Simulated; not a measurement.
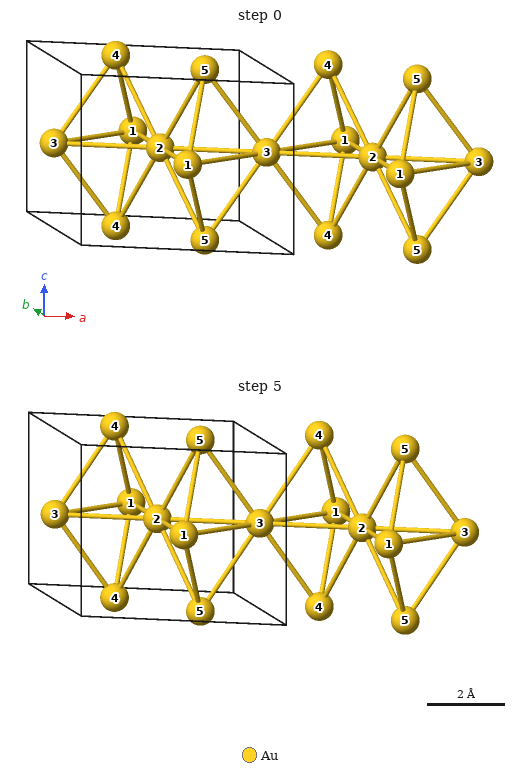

The structure of crystalline Au (set up in P6/mmm) (coarse preliminary run) before (top) and after (bottom) a relaxation, at one scale.

The picture is a ball-and-stick view of the cell of the calculation, repeated 2 × 1 × 1 with one cell outlined, seen from a free direction.

Case: 2 of 2 K taken out, relaxed.

Level of theory: DFT PBE, scalar-relativistic, plane waves, PAW. Settings: plane-wave cutoff 420 eV; k-point mesh 6 × 6 × 4; occupations gaussian; smearing width 0.1 eV; no spin polarisation; cell and atoms relaxed; force threshold 0.0325 eV/Å; at most 70 steps.

### Summarise the run.

The energy falls by 0.125 eV per cell of the calculation in 3 accepted moves (5 points after the start). All forces vanish by symmetry, so only the cell relaxes. Pressure: −4.12 GPa at the start and 0.09 GPa at the end. The line search rejected the trial step at point 1 of the run. The SCF was repeated once at an unchanged geometry on a basis and grid sized afresh for the cell, which shifted the energy by 2.2 meV per cell of the calculation at most. The atoms keep their places relative to the cell (all moves are under 0.005 Å). The volume changes by −6.7 %, with a = b 5.804 → 5.596 Å (−3.6 %), c 4.544 → 4.564 Å (+0.4 %). Near-neighbour distances that change, for instance: Au1–Au2 2.902 → 2.798 Å, Au1–Au4 2.823 → 2.796 Å. Bond angles that change, for instance: Au1–Au4–Au1 107.2° → 109.4°. The space group stays P6/mmm (No. 191). The run took 26 s on 2 threads of Arm Neoverse V1, with other jobs on the host, peak memory 0.46 GiB.
